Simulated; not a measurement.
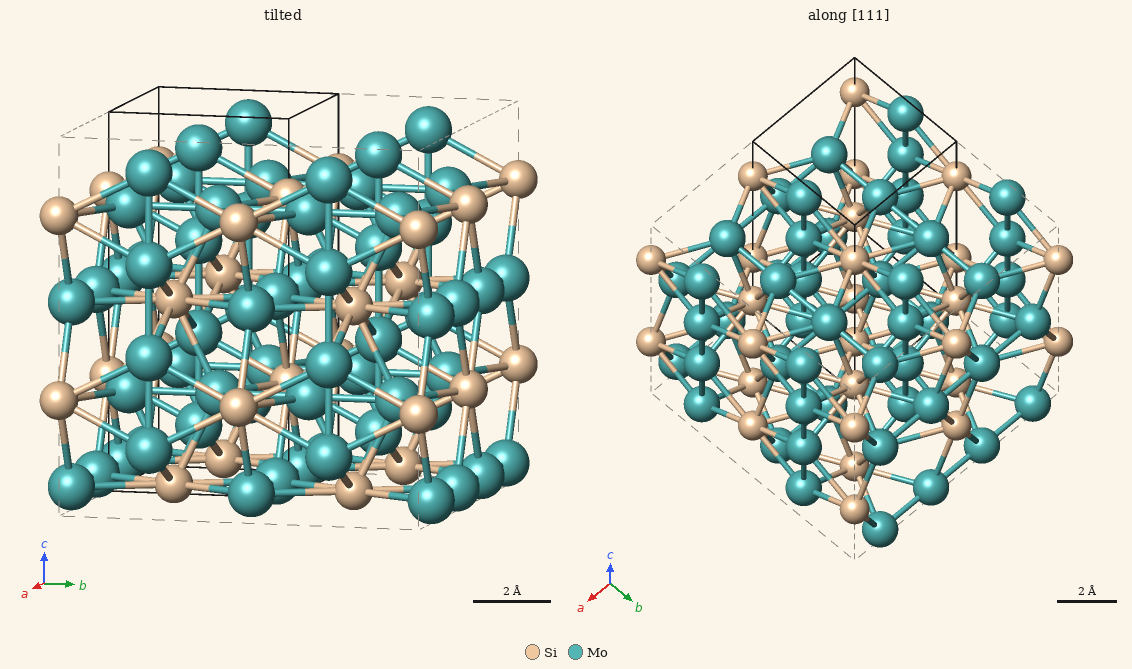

Ball-and-stick representation of a periodic structure, projected slightly off an axis and along [111]. The picture spans 2×2×1 cells, one conventional unit cell being drawn with solid lines. Cell: a = 4.906 Å, b = 4.906 Å, c = 10.063 Å, α = 90.00°, β = 90.00°, γ = 90.00°.

The material is SiMo₃. Its lattice is primitive orthorhombic, its space group Pmm2 (No. 25). With Z = 4, the cell contains 4 Si, 12 Mo.

It goes back to a structure as deposited in the Crystallography Open Database. The crystal was then opened or pressed together across a cut. It was run through an electronic-structure code as a DFT input.

At this level of theory the run's own cell isn't at rest (stretched, at -5 GPa and forces up to 1.6 eV/Å), so its distances can differ from those at equilibrium, the more so the softer the solid.

Cost: the PBE single point behind this (16 atoms in its input) took 82 s (wall time) on 2 threads of virtual AMD Turin (Zen 5), with a peak memory of 1.6 GiB. The host was shared, and the program was a development build.
